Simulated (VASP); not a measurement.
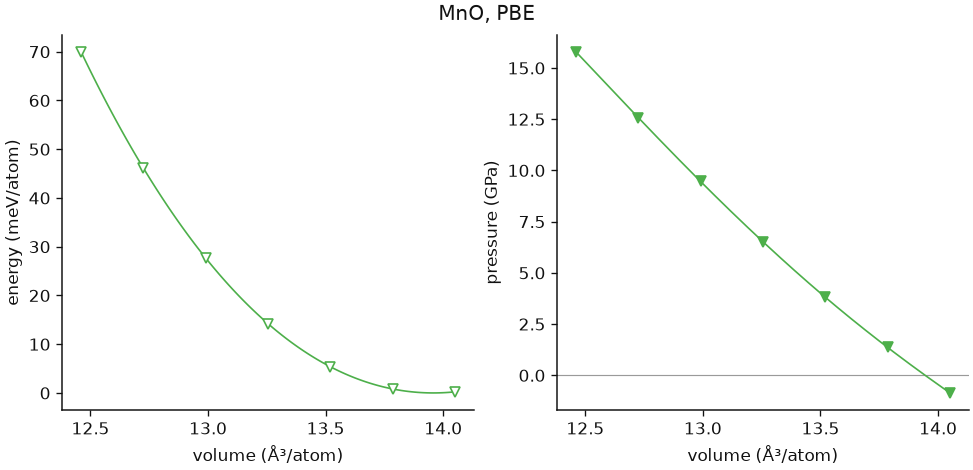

Plotted: energy and pressure against volume for MnO, space group P6_3mc (No. 186).

Structure:
```
Mn O
1.0
     3.37170    0.00000    0.00000
    -1.68585    2.91998    0.00000
     0.00000    0.00000    5.38550
Mn O
2 2
Cartesian
  1.6859 0.9733 2.7518
  0.0000 1.9467 0.0590
  1.6859 0.9733 4.7148
  0.0000 1.9467 2.0221
```

Calculation (VASP 6.6.1): plane-wave DFT, collinear spins; energies at scaled volumes of the given cell, shape and fractions fixed, counted from the fit's minimum, third-order Birch-Murnaghan fit. Level: PBE, collinear spin.

```tsv
setting	value
k mesh	9×9×5
occupations	Fermi–Dirac
smearing width	0.05 eV
potentials	VASP PAW PBE potentials, recommended
wave cutoff	520 eV
```

**How stiff is the solid, and where is its volume at rest?**

A third-order Birch–Murnaghan fit gives V0 = 13.96 Å³/atom, B0 = 120 GPa and B′ = 3.0.

**What does the pressure do across the range?**

It falls from 15.79 GPa at volume 12.46 Å³/atom to −0.86 GPa at 14.05 Å³/atom, and changes sign near 13.95 Å³/atom.

Limits of the calculation: the atomic fractions, and in a volume scan the shape, are frozen while scaling, which makes layered, chain and framework solids too stiff.

The computed values:

| volume (Å³/atom) | energy (meV/atom) | pressure (GPa) |
| --- | --- | --- |
| 12.46 | 69.97 | 15.79 |
| 12.73 | 46.17 | 12.58 |
| 12.99 | 27.66 | 9.46 |
| 13.26 | 14.17 | 6.52 |
| 13.52 | 5.37 | 3.81 |
| 13.79 | 0.86 | 1.36 |
| 14.05 | 0.21 | −0.86 |

Wall times with 4 atoms in the input: PBE single point, 1.8 min; PBE equation of state (7 runs), 2 to 15 min each. They ran on one MPI rank of Intel Xeon Platinum 8488C (Sapphire Rapids). Launch command: `mpirun -np 1 vasp_std > vasp.out`. This isn't a like-for-like benchmark. The hosts were shared with other jobs, which can slow a run.
